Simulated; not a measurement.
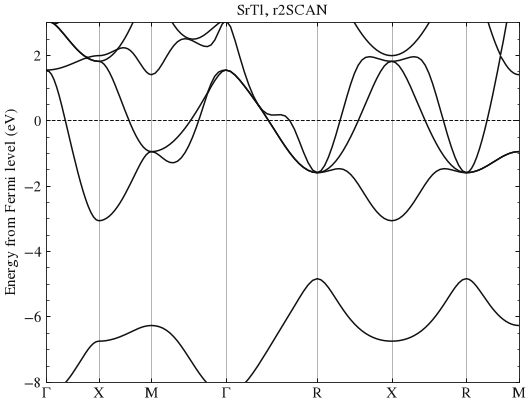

Band structure of SrTl, space group Pm-3m, 2 atoms in the cell, a database entry, rescaled. Level of theory: DFT with r2SCAN, PAW plane waves, no spin polarisation, 8×8×8 k mesh, Fermi-Dirac smearing of 0.1 eV. Energies are counted from the Fermi level. The path runs straight from each named point to the next.

A metal: 3 bands cross the Fermi level along this path. Bands cross the Fermi level on every line of the path. At M the nearest levels lie 0.96 eV below and 1.40 eV above the Fermi level.

Spin-orbit coupling is left out, which matters for Tl.

The run behind this (2 atoms in its input) took 23 s on one thread of Intel Xeon Platinum 8488C (Sapphire Rapids). The host was shared, so the time is rough. The program was a development build.
